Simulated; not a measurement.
System: rocksalt LiF, space group Fm-3m, 2 atoms in the primitive cell, relaxed with r2SCAN; cubic a = 3.990 Å. Starting point: PBE, built-in PAW set, no spin polarisation, no spin-orbit coupling, 6×6×6 k mesh, 420 eV cutoff, fixed occupations. Many-body step: G0W0 with empty bands 47, screening cutoff 120 eV and frequency treatment contour deformation.

In PBE the smallest gap over these k points is 9.35 eV, with direct gaps of 9.35 eV at Γ, 11.18 eV at L and 16.13 eV at X.

**What does G0W0 give?**

Over the k points that were corrected, the smallest gap goes from 9.35 eV in PBE (direct at Γ) to 13.50 eV in G0W0 (direct at Γ), a change of +4.15 eV (+44 %). Counted from the valence top, the lowest empty level moves by +4.15 eV at Γ, +4.18 eV at L and +5.03 eV at X; over the 12 points that were corrected the shifts run from +4.15 to +5.03 eV: a spread of 0.88 eV on a mean of 4.41 eV, so one scissor shift doesn't describe this level. The top filled level also moves against the valence top, by −0.22 eV at X. Down to 1.9 eV under the top, the filled levels drop by about 0.20 eV more for each eV of depth, so the valence band is stretched by about 20 %.

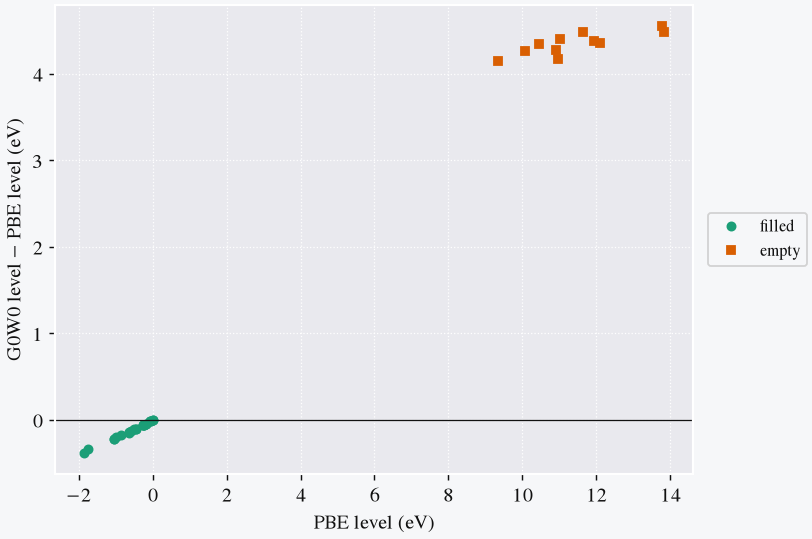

Change of each level from PBE to G0W0 against its PBE energy, both sets counted from their own valence top.

| k point | PBE direct gap (eV) | G0W0 direct gap (eV) |
| --- | --- | --- |
| Γ | 9.35 | 13.50 |
| L | 11.18 | 15.42 |
| X | 16.13 | 21.39 |

The k mesh is coarse (spacing up to 0.45 Å⁻¹), so the values aren't converged. Bands, cutoffs and mesh are finite, so these values aren't at the basis limit.

Time and hardware: the run behind this (2 atoms in its input) took 5.8 s of wall time on 2 threads (processor not recorded). Command: `dft run input.yaml --threads 2 --pin off --max-ram 2211MiB --backend cpu --events-out ev --progress --plain --runs-dir out`. The program was a development build.
